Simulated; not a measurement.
Start from this file.

```cif
data_structure
_symmetry_space_group_name_H-M 'P 1'
_symmetry_Int_Tables_number 1
_cell_length_a 3.7195
_cell_length_b 3.7195
_cell_length_c 5.2527
_cell_angle_alpha 90.000
_cell_angle_beta 90.000
_cell_angle_gamma 90.000
_cell_volume 72.67
loop_
_atom_site_label
_atom_site_type_symbol
_atom_site_fract_x
_atom_site_fract_y
_atom_site_fract_z
_atom_site_occupancy
Al1 Al 0.50000 0.50000 0.50000 1
Ga1 Ga 0.00000 0.00000 0.00000 1
P1 P 0.00000 0.50000 0.24938 1
P2 P 0.50000 0.00000 0.75062 1
```

> Before looking at a picture, describe the arrangement of atoms.

The material is AlGaP$_{2}$. The symmetry is that of P-4m2 (No. 115), on a primitive tetragonal lattice. The cell comprises 1 formula unit: 1 Al, 1 Ga, 2 P. Al is coordinated by four P in a tetrahedral arrangement at 2.28 Å. Each Ga has four P in a tetrahedral arrangement at 2.27 Å. About every P there are two Al and two Ga in a tetrahedral arrangement (2.28 Å to Al, 2.27 Å to Ga). The bonds build a three-dimensional framework.

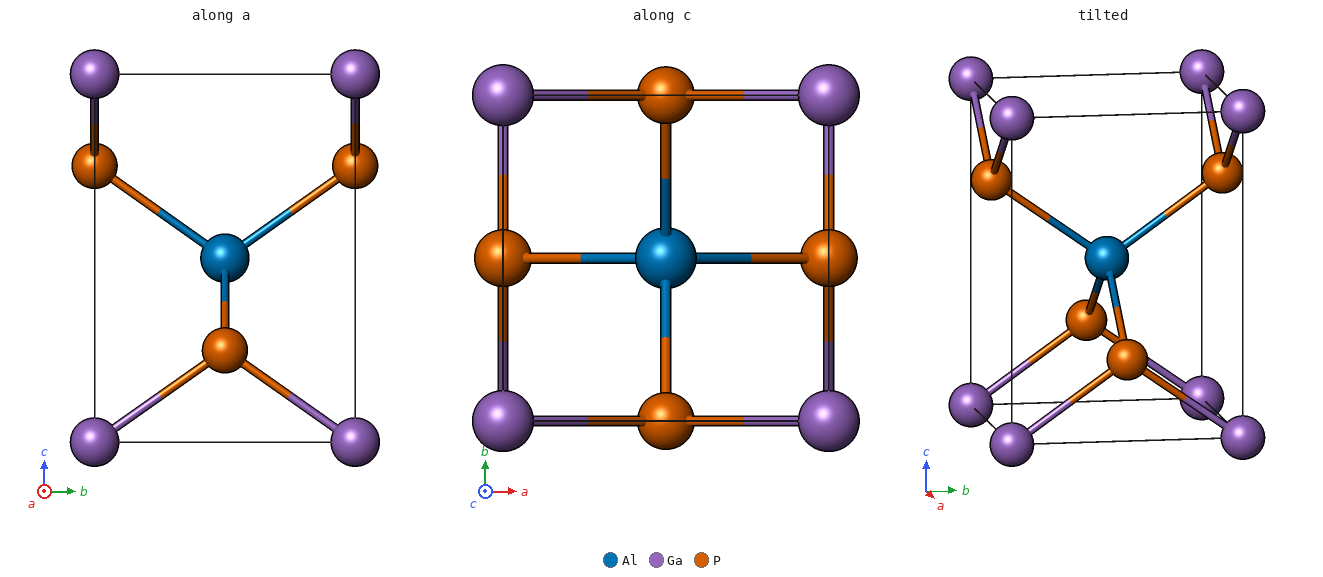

Ball-and-stick drawing of the structure, looking along the a axis, along the c axis and slightly off an axis. The outline marks the conventional unit cell.

Its origin is a structure listed in the Materials Project. Earlier steps of the study may have refined or changed the cell and positions. A calculation with the program used it as input.

At this level of theory the cell isn't at rest (compressed, at 12 GPa), so its distances can differ from those at equilibrium, the more so the softer the solid.

The run behind this (4 atoms in its input, 3 SCF iterations) needed 25 s of wall time on one thread of Arm Neoverse V2, with a peak memory of 0.44 GiB. Launch command: `dft run input.yaml --threads 1 --pin off --max-ram 2560MiB --backend cpu --events-out ev --progress --plain --runs-dir out`. The host was shared, and the program was a development build.
